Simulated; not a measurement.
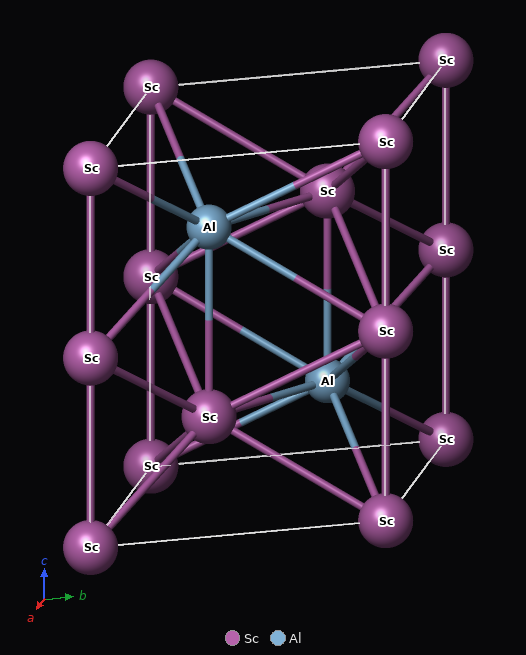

Shown here is a ball-and-stick view of the crystal, taken slightly off an axis. Lines trace the edges of the conventional unit cell. Cell: a = 4.89 Å, b = 4.89 Å, c = 6.16 Å, α = 90.00°, β = 90.00°, γ = 120.00°.

The model was built from a structure listed in the Materials Project. Earlier steps of the study may have refined or changed the cell and positions. A calculation with the program used it as input.

In words:

Answer. The structure is one of Sc₂Al. It is primitive hexagonal, space group P6_3/mmc (No. 194). Type of structure: Ni₂In type. It has 6 atoms to the cell (4 Sc, 2 Al). The neighbours of Al are eleven Sc at about 2.8 to 3.2 Å. Sc takes two kinds of site: 2a with eight Sc and six Al (about 3.1 to 3.2 Å to Sc, 3.2 Å to Al); 2d with six Sc and five Al (about 3.2 Å to Sc, 2.8 to 3.1 Å to Al). The bonds build a three-dimensional framework.

Calculation details: unnamed code, DFT r2SCAN, scalar-relativistic, plane waves, PAW; an energy cutoff of 500 eV, a 12×12×6 k-point grid, Gaussian smearing of 0.1 eV, no spin polarisation.

What does the calculation say: metal or gapped?

Answer. No gap: in this calculation bands cross the Fermi level.

What charge does Bader's analysis assign to each element?

Answer. Sc +1.21 e; Al -2.43 e.

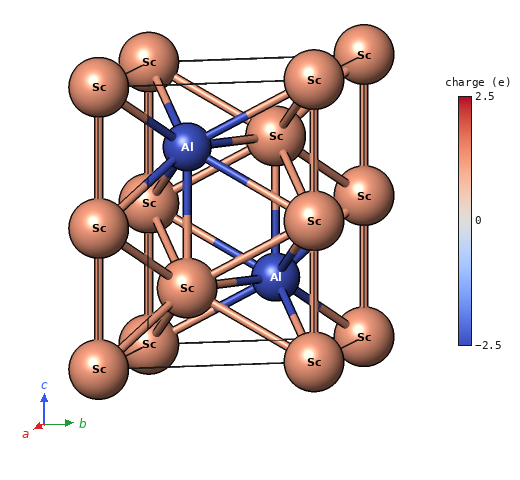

The atoms coloured by those charges. The run's cell of 6 atoms is drawn.

Has the structure come to rest?

Answer. Yes. All forces vanish to within 0.01 eV/Å. The pressure is 0.0 GPa, close to zero.

Time and hardware: a run of the r2SCAN single point behind this (6 atoms in its input) took 88 s of wall time on one thread of Intel Xeon 6975P-C (Granite Rapids), with a peak memory of 1.1 GiB. Launch command: `dft run input.yaml --threads 1 --pin off --max-ram 2560MiB --backend cpu --events-out ev --progress --plain --runs-dir out`. The host was shared with other jobs. The program was a development build.
